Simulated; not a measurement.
System: SrAl₂H₂, space group P-3m1 (No. 164).

Starting cell:
```xyz
5
Lattice="4.5253 0.0000 0.0000 -2.2626 3.9190 0.0000 0.0000 0.0000 4.7214" Properties=species:S:1:pos:R:3 pbc="T T T"
Sr    0.0000    0.0000    0.0000
Al    0.0000    2.6127    2.1667
Al    2.2626    1.3063    2.5547
H     0.0000    2.6127    0.4608
H     2.2626    1.3063    4.2606
```

How it was computed, with an electronic-structure code: all atoms of one element of a crystal moved along a line, all else fixed, by plane-wave density functional theory with PAW datasets, free energies less that of the undisturbed cell; scalar-relativistic. Level: r2SCAN, no spin polarisation.

```tsv
setting	value
wave cutoff	500 eV
k mesh	12×12×10
occupations	Gaussian
smearing width	0.15 eV
k shift	(0, 0, 0) (mesh steps)
start	as given
moved element	Sr
direction	(0, 0, 1) (Cartesian unit vector)
```

The points at displacement −0.075, −0.025, 0.05 and 0.1 follow from computed ones by symmetry.

Describe the result: the energy change against displacement. The displacement takes the values −0.1000, −0.0750, −0.0500, −0.0250, 0.0000, 0.0125, 0.0250, 0.0375, 0.0500, 0.0625, 0.0750, 0.0875, 0.1000 Å.

The energy change is 0.0128 eV/cell at displacement −0.1000 Å and 0.0128 eV/cell at 0.1000 Å; the lowest computed point is at displacement 0.0000 Å (0.0000 eV/cell), in a single well. The harmonic force constant k (E = k x²/2 near the start) is 2.54 eV/Å².

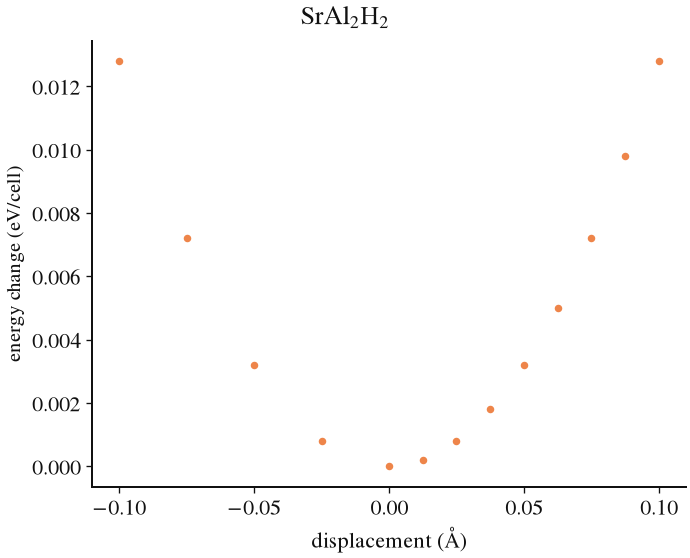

Limits of the calculation: reference crystal is not relaxed.

Time and hardware: 9 of the runs behind this (r2SCAN single point; inputs of 5 atoms) took 40 to 74 s of wall time each (median 55 s), on one thread of Arm Neoverse V1. Launch command: `dft run input.yaml --threads 1 --pin off --max-ram 2560MiB --backend cpu --events-out ev --progress --plain --runs-dir out`. The hosts were shared with other jobs. The program was a development build.
